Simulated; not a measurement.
## Li2EuGeS4: geometry relaxation (part 1 of 3)

The run: geometry relaxation of Li2EuGeS4 (I-42m, 8 atoms in the cell). Method and program: DFT, PBEsol, plane waves, PAW, Ueff = 6 eV on Eu f, spin-polarised.

The structure derives from an entry of the Crystallography Open Database. Figures and captions count atoms from 1; the log counts them from 0 in places.

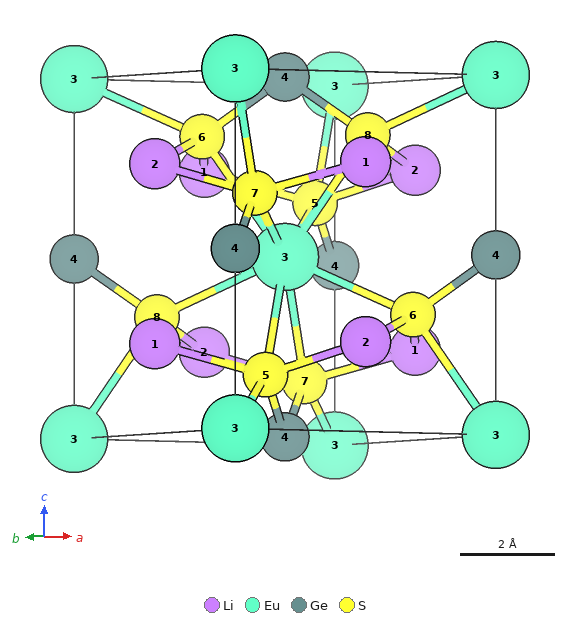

**Figure 1.** The structure as given in the input (ball-and-stick view of the cell 2 times as large as that of the calculation, set on its symmetry axes, seen at an oblique angle; atoms are numbered from 1 in the order of the input). An atom can appear more than once, as a periodic image. Near neighbours in the periodic cell (some may lie outside the picture): Li has 4 S at 2.47 Å; Eu has 8 S at 3.09 to 3.17 Å; Ge has 4 S at 2.22 Å; S has 2 Eu at 3.09 to 3.17 Å, 1 Ge at 2.22 Å and 2 Li at 2.47 Å.

### Input
```yaml
crystal:
  lattice:
    - [-3.28322193, 3.28322193, 3.86078445]
    - [3.28322193, -3.28322193, 3.86078445]
    - [3.28322193, 3.28322193, -3.86078445]
  atoms:
    - { symbol: Li, position: [0.75, 0.25, 0.5] }
    - { symbol: Li, position: [0.25, 0.75, 0.5] }
    - { symbol: Eu, position: [0.0, 0.0, 0.0], spin: 7.58 }
    - { symbol: Ge, position: [0.5, 0.5, 0.0] }
    - { symbol: S, position: [0.46722, 0.46722, 0.60724] }
    - { symbol: S, position: [0.53278, 0.14002, 0.0] }
    - { symbol: S, position: [0.85998, 0.85998, 0.39276] }
    - { symbol: S, position: [0.14002, 0.53278, 0.0] }
basis:
  ecutwfc: 420
kpoints:
  mp_grid: { grid: [6, 6, 6] }
hamiltonian:
  xc: pbesol
  hubbard: { sites: [{ species: Eu, l: f, u_eff: 6.0 }] }
scf:
  occupations: { method: methfessel_paxton, width: 0.3 }
  lower_state_search: "off"
  mixing: { algorithm: broyden, beta: 0.2, ndim: 8 }
output:
  forces: true
  eigenvalues: true
  stress: true
magnetization:
  spin_polarized: true
relax:
  adjacent_minimum: "off"
  f_tol: 0.005
  max_steps: 80
  cell: { stress_tol: 0.05 }
```

Launch command:
```bash
dft run input.yaml --threads 8 --pin off --max-ram 14336MiB --backend cpu --events-out ev --progress --plain --runs-dir out
```

### The program's output
```
The last accepted step is kept in [file] (removed where the run ends without a failure and the disk answers)
Li: projections on atomic orbitals take those of the free atom 1s2 2s1, of charge +0.00 (hamiltonian.pseudopotentials.projection_atoms); the dataset's partial waves leave at most 8.9e-11 of an orbital's norm unspanned inside its sphere
Eu: projections on atomic orbitals take those of the free atom [Kr 4d10] 4f7 5s2 5p6 5d0 6s2, of charge +0.00 (hamiltonian.pseudopotentials.projection_atoms); the dataset's partial waves leave at most 1.0e-3 of an orbital's norm unspanned inside its sphere
Ge: projections on atomic orbitals take those of the free atom [Ar] 3d10 4s2 4p2, of charge +0.00 (hamiltonian.pseudopotentials.projection_atoms); the dataset's partial waves leave at most 1.2e-6 of an orbital's norm unspanned inside its sphere
S: projections on atomic orbitals take those of the free atom [Ne] 3s2 3p4, of charge +0.00 (hamiltonian.pseudopotentials.projection_atoms); the dataset's partial waves leave at most 1.6e-7 of an orbital's norm unspanned inside its sphere
Engine: dft, x86_64-unknown-linux-gnu
Pseudopotentials: kind: paw
Pseudopotential: Li, paw, valence charge 3, recommended cutoff 420 eV (normal), Li.paw
Pseudopotential: Eu, paw, valence charge 17, recommended cutoff 420 eV (normal), Eu.paw
Pseudopotential: Ge, paw, valence charge 14, recommended cutoff 420 eV (normal), Ge.paw
Pseudopotential: S, paw, valence charge 6, recommended cutoff 420 eV (normal), S.paw
Functional definition: PBEsol
  exchange = pbesol_x
  correlation = pbesol_c
Crystal: 8 atoms, lattice volume = 166.470 Å³
Basis set: ecut = 420 eV, 3237 PW (Γ), exchange–correlation on 90×90×90 points (8 copies of the dense FFT grid, shifted against one another)
Bands: 43, of which v1, the nominal top of the filled ones, is band 31 counted from 1 (30 counted from 0)
Symmetry: 8 space group operations
Space group: I-42m (ITA 121), of the structure as read, at distance tolerance 5.5e-5 Å
Magnetic group: BNS 121.327 (UNI 987), of the structure as read, at distance tolerance 5.5e-5 Å
k-points: 30 of 216 (time reversal used)
Non-local potential: Li, projectors of the file, l = 0: 3, l = 1: 2, l = 2: 1
Non-local potential: Eu, projectors of the file, l = 0: 3, l = 1: 2, l = 2: 2, l = 3: 3
Non-local potential: Ge, projectors of the file, l = 0: 2, l = 1: 2, l = 2: 3, l = 3: 1
Non-local potential: S, projectors of the file, l = 0: 2, l = 1: 2, l = 2: 2
PAW form: soft (Blöchl's): semilocal exchange-correlation on the pseudo side does not see the compensation charge
PAW frozen core: Eu, regenerated for the run's functional, and the local potential with it (the file was generated under x = pbe(κ = 0.804, μ = 0.2195149727645171), c = pbe(β = 0.06672455060314922))
PAW frozen core: Ge, regenerated for the run's functional, and the local potential with it (the file was generated under x = pbe(κ = 0.804, μ = 0.2195149727645171), c = pbe(β = 0.06672455060314922))
PAW frozen core: S, regenerated for the run's functional, and the local potential with it (the file was generated under x = pbe(κ = 0.804, μ = 0.2195149727645171), c = pbe(β = 0.06672455060314922))
PAW one-centre angular grid: Li, 110 points (default); XC on 64 Gauss nodes
PAW one-centre angular grid: Eu, 590 points (default); XC on 64 Gauss nodes
PAW one-centre angular grid: Ge, 590 points (default); XC on 64 Gauss nodes
PAW one-centre angular grid: S, 110 points (default); XC on 64 Gauss nodes
Initial density: superposition of atomic densities (chi_scale 0.1, normalization cell, long waves kept (reshape's long-wave potential 0.01 eV rms))
Starting moments: Σ|m| = 7.58 μB on 1 of 8 sites
Initial wavefunctions: pseudopotential atomic-orbital guess
Functional: x = pbesol(κ = 0.804, μ = 0.12345679012345678), c = pbesol(β = 0.046)
SCF iter   1: F=—  HF=-16873.145616 eV  |F-HF|=—  |Δ(HF+E_count)|=         —  Δρ=1.61e-1 (↑1.61e-1 ↓1.11e-1)  dr2=6.76e0  dr2_m=2.75e1  M=7.000 μB ∫|m|=7.479 μB  β_m=1.00  ethr=3.10e-3  ⟨swp⟩=7.1  Hψ=10802  notcnv=0
preconditioner: auto → Resta (q_TF=auto, 2.308 Å⁻¹)  ε∞=4.4  [insulator: Δε(μ)=1.840 eV  Ē_g=10.127 eV  σ=0.300 eV  W_gap=1.00  n_scr=42 (ndim 8)  ℏωp=18.7 eV  f_vac=0.000  D(μ)=-0.00/eV (n_scr^D=0)  ε∞_Penn≈4.4]
spin=Collinear: Resta preconditioning applied to the charge; magnetization (m = ρ↑ − ρ↓) channel mixes plain (no charge-response kernel on spin).
SCF iter   2: F=—  HF=-16864.747325 eV  |F-HF|=—  |Δ(HF+E_count)|=    8.40e0  S|Δr|=    0.00e0  Δρ=4.47e-2 (↑4.47e-2 ↓1.77e-2)  dr2=3.10e0  dr2_m=1.04e0  M=7.000 μB ∫|m|=7.255 μB  β_m=1.00  ethr=3.10e-3  ⟨swp⟩=3.0  Hψ=6593  notcnv=0  defer=199  κ⁻¹=1.0e0(r=1)
SCF iter   3: F=—  HF=-16865.046129 eV  |F-HF|=—  |Δ(HF+E_count)|=   2.99e-1  S|Δr|=    0.00e0  Δρ=9.74e-3 (↑9.74e-3 ↓7.47e-3)  dr2=4.44e-1  dr2_m=1.51e-2  M=7.000 μB ∫|m|=7.179 μB  β_m=1.00  ethr=3.10e-3  ⟨swp⟩=3.5  Hψ=7035  notcnv=0  defer=253  κ⁻¹=8.3e-3(r=2)
SCF iter   4: F=—  HF=-16867.020357 eV  |F-HF|=—  |Δ(HF+E_count)|=    1.97e0  S|Δr|=    0.00e0  Δρ=8.06e-3 (↑8.06e-3 ↓2.69e-3)  dr2=1.33e-1  dr2_m=1.49e-2  M=7.000 μB ∫|m|=7.155 μB  β_m=0.20  ethr=7.27e-4  ⟨swp⟩=2.6  Hψ=5046  notcnv=0  defer=249  κ⁻¹=3.1e-4(r=3)
SCF iter   5: F=—  HF=-16869.466906 eV  |F-HF|=—  |Δ(HF+E_count)|=    2.45e0  S|Δr|=    0.00e0  Δρ=7.33e-3 (↑7.33e-3 ↓3.41e-3)  dr2=1.37e-1  dr2_m=1.14e-2  M=7.000 μB ∫|m|=7.165 μB  β_m=1.00  ethr=2.19e-4  ⟨swp⟩=3.0  Hψ=5203  notcnv=0  defer=247  κ⁻¹=4.4e-5(r=4)
SCF iter   6: F=—  HF=-16870.803502 eV  |F-HF|=—  |Δ(HF+E_count)|=    1.34e0  S|Δr|=    0.00e0  Δρ=1.00e-2 (↑1.00e-2 ↓1.22e-3)  dr2=1.33e-1  dr2_m=4.02e-2  M=7.000 μB ∫|m|=7.130 μB  β_m=0.20  ethr=2.19e-4  ⟨swp⟩=3.0  Hψ=5208  notcnv=0  defer=251  κ⁻¹=2.8e-5(r=5)
SCF iter   7: F=—  HF=-16871.958654 eV  |F-HF|=—  |Δ(HF+E_count)|=    1.16e0  S|Δr|=    0.00e0  Δρ=2.57e-3 (↑7.42e-4 ↓2.57e-3)  dr2=5.57e-3  dr2_m=3.42e-3  M=7.000 μB ∫|m|=7.142 μB  β_m=1.00  ethr=2.18e-4  ⟨swp⟩=2.0  Hψ=4554  notcnv=0  defer=250  κ⁻¹=1.6e-5(r=6)
SCF iter   8: F=—  HF=-16872.517951 eV  |F-HF|=—  |Δ(HF+E_count)|=   5.59e-1  S|Δr|=    0.00e0  Δρ=8.91e-4 (↑8.91e-4 ↓8.73e-4)  dr2=1.59e-4  dr2_m=1.15e-3  M=7.000 μB ∫|m|=7.141 μB  β_m=1.00  ethr=9.13e-6  ⟨swp⟩=2.0  Hψ=4485  notcnv=0  defer=250  κ⁻¹=2.3e-6(r=7)
SCF iter   9: F=—  HF=-16872.866340 eV  |F-HF|=—  |Δ(HF+E_count)|=   3.48e-1  S|Δr|=    0.00e0  Δρ=4.55e-4 (↑3.28e-4 ↓4.55e-4)  dr2=5.59e-5  dr2_m=2.22e-4  M=7.000 μB ∫|m|=7.142 μB  β_m=0.80  ethr=2.61e-7  ⟨swp⟩=3.0  Hψ=4741  notcnv=0  defer=250
Mixer restart at iter 9: flushing history
spin-set hold released at iteration 9 (site moments contracting): the magnetisation degrees of freedom join the quasi-Newton model from the next iteration; the mixer history was flushed
SCF iter  10: F=—  HF=-16873.058754 eV  |F-HF|=—  |Δ(HF+E_count)|=   1.92e-1  S|Δr|=    0.00e0  Δρ=5.13e-4 (↑1.42e-4 ↓5.13e-4)  dr2=2.18e-4  dr2_m=1.34e-4  M=7.000 μB ∫|m|=7.141 μB  β_m=0.80  ethr=9.17e-8  ⟨swp⟩=3.0  Hψ=4934  notcnv=0  defer=250  κ⁻¹=1.0e0(r=1)
SCF iter  11: F=—  HF=-16873.089442 eV  |F-HF|=—  |Δ(HF+E_count)|=   3.07e-2  S|Δr|=    0.00e0  Δρ=5.13e-4 (↑1.31e-4 ↓5.13e-4)  dr2=2.33e-4  dr2_m=1.27e-4  M=7.000 μB ∫|m|=7.141 μB  β_m=0.80  ethr=9.17e-8  ⟨swp⟩=2.0  Hψ=3944  notcnv=0  defer=250  κ⁻¹=6.5e-4(r=2)
SCF iter  12: F=—  HF=-16873.368238 eV  |F-HF|=—  |Δ(HF+E_count)|=   2.79e-1  S|Δr|=    0.00e0  Δρ=1.23e-4 (↑1.23e-4 ↓4.70e-5)  dr2=1.63e-5  dr2_m=9.39e-6  M=7.000 μB ∫|m|=7.135 μB  β_m=0.80  ethr=9.17e-8  ⟨swp⟩=4.0  Hψ=6351  notcnv=0  defer=250  κ⁻¹=9.5e-5(r=3)
SCF iter  13: F=—  HF=-16873.368576 eV  |F-HF|=—  |Δ(HF+E_count)|=   3.38e-4  S|Δr|=    0.00e0  Δρ=3.17e-5 (↑3.17e-5 ↓2.08e-5)  dr2=4.61e-6  dr2_m=1.59e-7  M=7.000 μB ∫|m|=7.136 μB  β_m=0.80  ethr=2.66e-8  ⟨swp⟩=2.0  Hψ=4028  notcnv=0  defer=250  κ⁻¹=6.3e-6(r=4)
SCF iter  14: F=—  HF=-16873.367911 eV  |F-HF|=—  |Δ(HF+E_count)|=   6.65e-4  S|Δr|=    0.00e0  Δρ=3.58e-5 (↑2.47e-5 ↓3.58e-5)  dr2=4.42e-6  dr2_m=2.74e-7  M=7.000 μB ∫|m|=7.136 μB  β_m=0.80  ethr=7.56e-9  ⟨swp⟩=3.0  Hψ=4391  notcnv=0  defer=250  κ⁻¹=2.9e-6(r=5)
SCF iter  15: F=—  HF=-16873.368316 eV  |F-HF|=—  |Δ(HF+E_count)|=   4.05e-4  S|Δr|=    0.00e0  Δρ=1.48e-5 (↑1.18e-5 ↓1.48e-5)  dr2=8.93e-7  dr2_m=9.06e-8  M=7.000 μB ∫|m|=7.136 μB  β_m=0.80  ethr=7.25e-9  ⟨swp⟩=2.4  Hψ=3987  notcnv=0  defer=250  κ⁻¹=2.7e-6(r=6)
SCF iter  16: F=—  HF=-16873.368323 eV  |F-HF|=—  |Δ(HF+E_count)|=   6.40e-6  S|Δr|=    0.00e0  Δρ=1.22e-5 (↑7.60e-6 ↓1.22e-5)  dr2=3.64e-7  dr2_m=5.73e-8  M=7.000 μB ∫|m|=7.136 μB  β_m=0.80  ethr=1.46e-9  ⟨swp⟩=2.0  Hψ=3924  notcnv=0  defer=250  κ⁻¹=2.7e-6(r=7)
SCF iter  17: F=—  HF=-16873.368508 eV  |F-HF|=—  |Δ(HF+E_count)|=   1.86e-4  S|Δr|=    0.00e0  Δρ=9.54e-6 (↑9.54e-6 ↓4.51e-6)  dr2=2.10e-7  dr2_m=1.10e-8  M=7.000 μB ∫|m|=7.136 μB  β_m=0.80  ethr=5.97e-10  ⟨swp⟩=3.1  Hψ=5024  notcnv=0  defer=250  κ⁻¹=5.7e-7(r=8)
SCF iter  18: F=—  HF=-16873.368512 eV  |F-HF|=—  |Δ(HF+E_count)|=   3.28e-6  S|Δr|=    0.00e0  Δρ=4.50e-6 (↑4.50e-6 ↓3.36e-6)  dr2=6.62e-8  dr2_m=1.17e-9  M=7.000 μB ∫|m|=7.136 μB  β_m=0.80  ethr=1.64e-10  ⟨swp⟩=15.2  Hψ=15856  notcnv=0  κ⁻¹=1.2e-6(r=8)
SCF iter  19: F=—  HF=-16873.368513 eV  |F-HF|=—  |Δ(HF+E_count)|=   1.18e-6  S|Δr|=    0.00e0  Δρ=2.25e-6 (↑2.25e-6 ↓1.62e-6)  dr2=3.18e-9  dr2_m=5.31e-9  M=7.000 μB ∫|m|=7.136 μB  β_m=0.80  ethr=1.09e-10  ⟨swp⟩=5.0  Hψ=8585  notcnv=0  κ⁻¹=1.0e-6(r=8)
SCF iter  20: F=—  HF=-16873.368513 eV  |F-HF|=—  |Δ(HF+E_count)|=   2.84e-7  S|Δr|=    0.00e0  Δρ=1.92e-6 (↑1.92e-6 ↓5.96e-7)  dr2=6.85e-9  dr2_m=1.68e-9  M=7.000 μB ∫|m|=7.136 μB  β_m=0.80  ethr=5.22e-12  ⟨swp⟩=4.4  Hψ=6771  notcnv=0  κ⁻¹=2.7e-6(r=8)
SCF iter  21: F=—  HF=-16873.368513 eV  |F-HF|=—  |Δ(HF+E_count)|=   1.93e-7  S|Δr|=    0.00e0  Δρ=1.27e-6 (↑1.27e-6 ↓3.85e-7)  dr2=4.30e-9  dr2_m=5.03e-10  M=7.000 μB ∫|m|=7.136 μB  β_m=0.80  ethr=5.22e-12  ⟨swp⟩=3.3  Hψ=6340  notcnv=0  κ⁻¹=1.3e-5(r=8)
SCF iter  22: F=-16873.368513 eV  HF=-16873.368513 eV  |F-HF|=1.34e-8  |Δ(HF+E_count)|=   2.85e-8  S|Δr|=    0.00e0  Δρ=4.16e-7 (↑4.16e-7 ↓2.25e-7)  dr2=5.42e-10  dr2_m=8.14e-11  M=7.000 μB ∫|m|=7.136 μB  ethr=5.22e-12  ⟨swp⟩=3.8  Hψ=6635  notcnv=0
SCF 1 converged in 22 iterations: F = -16873.368513 eV  dr2 = 5.42e-10
  greatest PAW one-centre occupation: 1.000 electrons in one spin orbital (limit 2), on the Eu atom at site 2 (counted from 0), in its partial waves of l = 0
relax step   1: F+E_penalty+E_count = -16873.36851278 eV  Δ(F+E_penalty+E_count) = +0.000e0 eV  max|allowed force component| = 1.170e-1 eV/Å  Δτ_max = 0.0000 Å  P = -1.294 GPa  Ω = 166.470 Å³  (22 SCF iters, dr2 threshold 1.00e-7 eV, accepted)
Crystal: 8 atoms, lattice volume = 159.681 Å³
Basis set: ecut = 420 eV, 3125 PW (Γ), exchange–correlation on 90×90×90 points (8 copies of the dense FFT grid, shifted against one another)
Initial density: handed on by an earlier stage of this run
Starting moments: Σ|m| = 7.58 μB on 1 of 8 sites; this step starts from the density that it was given
Initial wavefunctions: those handed on with the density
iter 1 solved again at ethr=5.16e-5 eV; its pass at ethr=3.10e-3 eV (dr2=3.15e-2 eV) is discarded
SCF iter   1: F=—  HF=-16873.403247 eV  |F-HF|=—  |Δ(HF+E_count)|=         —  Δρ=4.62e-3 (↑4.62e-3 ↓3.35e-3)  dr2=3.14e-2  dr2_m=2.05e-2  M=7.000 μB ∫|m|=7.147 μB  β_m=0.80  ethr=5.16e-5  ⟨swp⟩=2.3  Hψ=13404  notcnv=0
preconditioner: auto → Resta (q_TF=auto, 2.324 Å⁻¹)  ε∞=3.9  [insulator: Δε(μ)=1.806 eV  Ē_g=11.570 eV  σ=0.300 eV  W_gap=1.00  n_scr=42 (ndim 8)  ℏωp=19.7 eV  f_vac=0.009  D(μ)=-0.00/eV (n_scr^D=0)  ε∞_Penn≈3.9]
spin=Collinear: Resta preconditioning applied to the charge; magnetization (m = ρ↑ − ρ↓) channel mixes plain (no charge-response kernel on spin).
SCF iter   2: F=—  HF=-16873.408876 eV  |F-HF|=—  |Δ(HF+E_count)|=   5.63e-3  S|Δr|=    0.00e0  Δρ=1.73e-3 (↑1.73e-3 ↓1.23e-3)  dr2=1.83e-2  dr2_m=1.35e-3  M=7.000 μB ∫|m|=7.142 μB  β_m=0.80  ethr=5.15e-5  ⟨swp⟩=2.0  Hψ=2932  notcnv=0  κ⁻¹=1.0e0(r=1)
SCF iter   3: F=—  HF=-16873.406271 eV  |F-HF|=—  |Δ(HF+E_count)|=   2.61e-3  S|Δr|=    0.00e0  Δρ=8.48e-4 (↑7.54e-4 ↓8.48e-4)  dr2=7.03e-3  dr2_m=1.67e-4  M=7.000 μB ∫|m|=7.137 μB  β_m=0.80  ethr=3.00e-5  ⟨swp⟩=1.5  Hψ=2670  notcnv=0  κ⁻¹=4.4e-2(r=2)
SCF iter   4: F=—  HF=-16873.404363 eV  |F-HF|=—  |Δ(HF+E_count)|=   1.91e-3  S|Δr|=    0.00e0  Δρ=3.48e-4 (↑3.04e-4 ↓3.48e-4)  dr2=7.04e-4  dr2_m=1.00e-5  M=7.000 μB ∫|m|=7.133 μB  β_m=0.80  ethr=1.15e-5  ⟨swp⟩=2.0  Hψ=3572  notcnv=0  κ⁻¹=6.5e-4(r=3)
SCF iter   5: F=—  HF=-16873.404415 eV  |F-HF|=—  |Δ(HF+E_count)|=   5.24e-5  S|Δr|=    0.00e0  Δρ=1.55e-4 (↑1.28e-4 ↓1.55e-4)  dr2=1.63e-4  dr2_m=6.46e-6  M=7.000 μB ∫|m|=7.135 μB  β_m=0.80  ethr=1.15e-6  ⟨swp⟩=1.6  Hψ=3784  notcnv=0  κ⁻¹=1.3e-4(r=4)
SCF iter   6: F=—  HF=-16873.404436 eV  |F-HF|=—  |Δ(HF+E_count)|=   2.11e-5  S|Δr|=    0.00e0  Δρ=8.63e-5 (↑8.63e-5 ↓8.32e-5)  dr2=3.86e-5  dr2_m=3.07e-6  M=7.000 μB ∫|m|=7.134 μB  β_m=0.80  ethr=2.67e-7  ⟨swp⟩=2.3  Hψ=3758  notcnv=0  κ⁻¹=5.5e-5(r=5)
SCF iter   7: F=—  HF=-16873.404432 eV  |F-HF|=—  |Δ(HF+E_count)|=   4.87e-6  S|Δr|=    0.00e0  Δρ=4.34e-5 (↑4.25e-5 ↓4.34e-5)  dr2=8.24e-6  dr2_m=4.57e-7  M=7.000 μB ∫|m|=7.133 μB  β_m=0.80  ethr=6.32e-8  ⟨swp⟩=2.0  Hψ=3807  notcnv=0  κ⁻¹=4.1e-5(r=6)
SCF iter   8: F=—  HF=-16873.404433 eV  |F-HF|=—  |Δ(HF+E_count)|=   1.05e-6  S|Δr|=    0.00e0  Δρ=2.90e-5 (↑2.90e-5 ↓2.86e-5)  dr2=4.61e-6  dr2_m=2.61e-8  M=7.000 μB ∫|m|=7.134 μB  β_m=0.80  ethr=1.35e-8  ⟨swp⟩=1.7  Hψ=3468  notcnv=0  κ⁻¹=9.3e-6(r=7)
SCF iter   9: F=—  HF=-16873.404435 eV  |F-HF|=—  |Δ(HF+E_count)|=   1.93e-6  S|Δr|=    0.00e0  Δρ=1.05e-5 (↑1.05e-5 ↓7.43e-6)  dr2=3.15e-7  dr2_m=3.30e-8  M=7.000 μB ∫|m|=7.134 μB  β_m=0.80  ethr=1.31e-9  ⟨swp⟩=8.8  Hψ=14123  notcnv=0  κ⁻¹=5.1e-7(r=8)
SCF iter  10: F=—  HF=-16873.404435 eV  |F-HF|=—  |Δ(HF+E_count)|=   1.94e-7  S|Δr|=    0.00e0  Δρ=8.70e-6 (↑8.70e-6 ↓5.54e-6)  dr2=2.31e-7  dr2_m=1.38e-8  M=7.000 μB ∫|m|=7.134 μB  β_m=0.80  ethr=5.16e-10  ⟨swp⟩=3.5  Hψ=6725  notcnv=0  κ⁻¹=5.3e-7(r=8)
SCF iter  11: F=-16873.404435 eV  HF=-16873.404435 eV  |F-HF|=2.95e-9  |Δ(HF+E_count)|=   1.04e-8  S|Δr|=    0.00e0  Δρ=3.25e-6 (↑3.25e-6 ↓2.68e-6)  dr2=4.25e-8  dr2_m=4.28e-9  M=7.000 μB ∫|m|=7.134 μB  ethr=3.78e-10  ⟨swp⟩=4.7  Hψ=7631  notcnv=0
SCF 2 converged in 11 iterations: F = -16873.404435 eV  dr2 = 4.25e-8
relax step   2: F+E_penalty+E_count = -16873.40443471 eV  Δ(F+E_penalty+E_count) = -3.592e-2 eV  max|allowed force component| = 1.057e-2 eV/Å  Δτ_max = 0.0341 Å  P = +0.145 GPa  Ω = 159.681 Å³  energy of the carried Pulay correction = +1.360e-3 eV  (11 SCF iters, dr2 threshold 8.00e-7 eV, accepted)
Crystal: 8 atoms, lattice volume = 160.319 Å³
Basis set: ecut = 420 eV, 3141 PW (Γ), exchange–correlation on 90×90×90 points (8 copies of the dense FFT grid, shifted against one another)
iter 1 solved again at ethr=4.86e-7 eV; its pass at ethr=3.10e-3 eV (dr2=2.97e-4 eV) is discarded
```

Cost: the run behind this (8 atoms in its input) needed 26 s of wall time on 8 threads of Intel Xeon 6975P-C (Granite Rapids), with a peak memory of 1.1 GiB. The host was shared with other jobs. The program was a development build.
